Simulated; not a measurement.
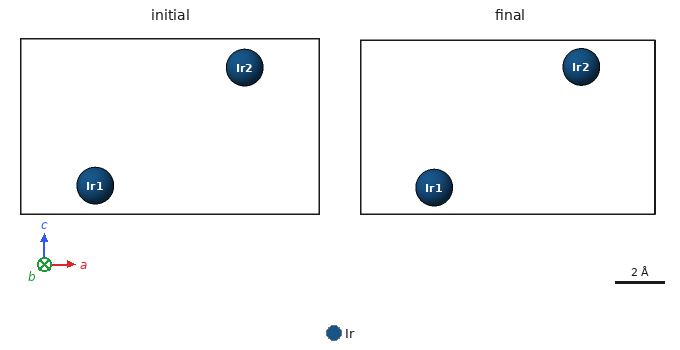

The structure of solid Ir (set up in Pmma) before (left) and after (right) a relaxation, at one scale.

The picture is a spheres-only view of the cell of the calculation, seen along the b axis.

Case: ferromagnetic.

Theory: DFT r2SCAN, scalar-relativistic, plane waves, PAW. (plane-wave cutoff 500 eV; k-point mesh 4 × 18 × 6; occupations gaussian; smearing width 0.1 eV; collinear spin; cell and atoms relaxed; force threshold 0.01 eV/Å; at most 60 steps)

Q: Summarise the run.

A: The run was cut off at its time limit before it had confirmed the relaxation, so the last structure need not be the relaxed one. The largest moves relative to the cell, 0.073 Å, are those of Ir1 and Ir2. Ir1 goes along −c. Cell: a 12.238 → 12.057 Å (−1.5 %), b 2.233 → 2.260 Å (+1.2 %), c 7.193 → 7.137 Å (−0.8 %). Volume −1.1 %. Among the contacts that change: Ir1–Ir1 2.233 → 2.260 Å. The space group stays Pmma (No. 51). The energy falls by 10.8 meV per atom in 4 geometry steps. Largest force component: 0.0018 eV/Å at the start, 0.0023 eV/Å at the end. The pressure goes from 0.92 to −0.01 GPa. Cost: 12 min on 1 thread of Intel(R) Xeon(R) Processor @ 2.70GHz (shared host), peak memory 1.5 GiB.
